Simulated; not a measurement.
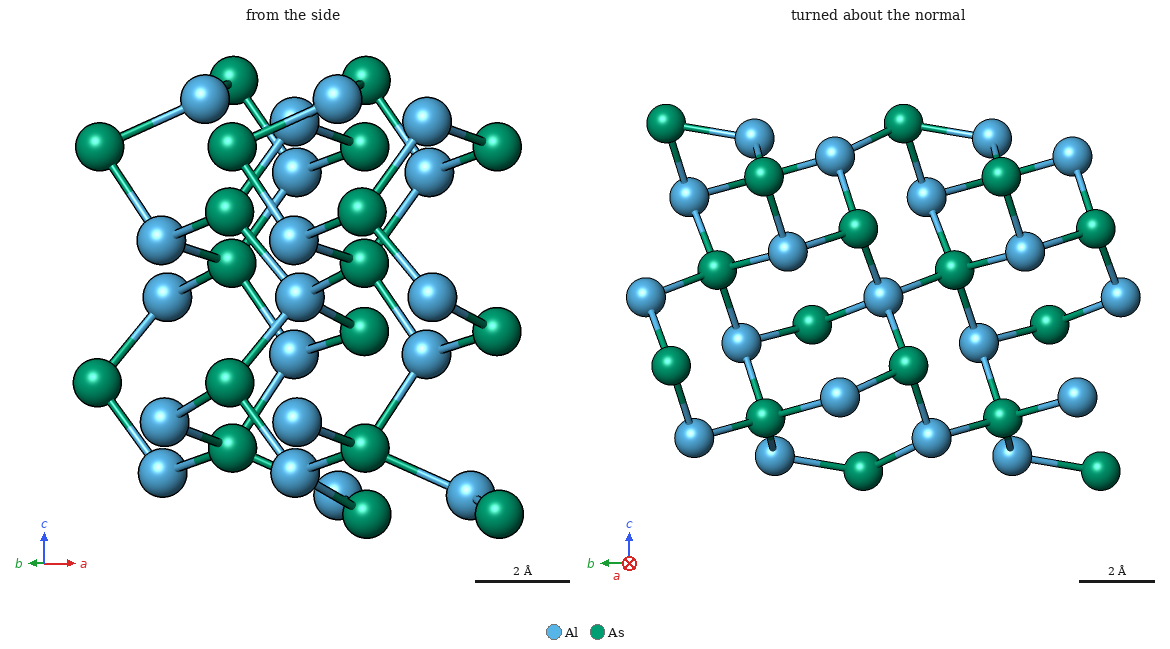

A ball-and-stick picture of a periodic slab, seen from the side and turned about the normal. The surface normal points up in side views; the vacuum is left out. 1×2 cells are drawn in the plane, with atoms at the edges repeated.

The cell holds 9 Al, 8 As. The slab was cut from bulk AlAs (F-43m).

**Give the thickness from the bottom atom to the top atom.**

About 9 Å from the lowest to the highest atom.

**On which plane does the slab lie?**

(2 1 0).

Provenance: a structure as deposited in the Crystallography Open Database, from which, or from its relaxed cell, a slab was cut. The atoms were relaxed in a fixed cell with DFT PBEsol, scalar-relativistic, plane waves, PAW.

The PBEsol relaxation behind this (17 atoms in its input) took 14 min (wall time) on 2 threads of Arm Neoverse V1, with a peak memory of 1.8 GiB. The host was shared with other jobs. The program was a development build.
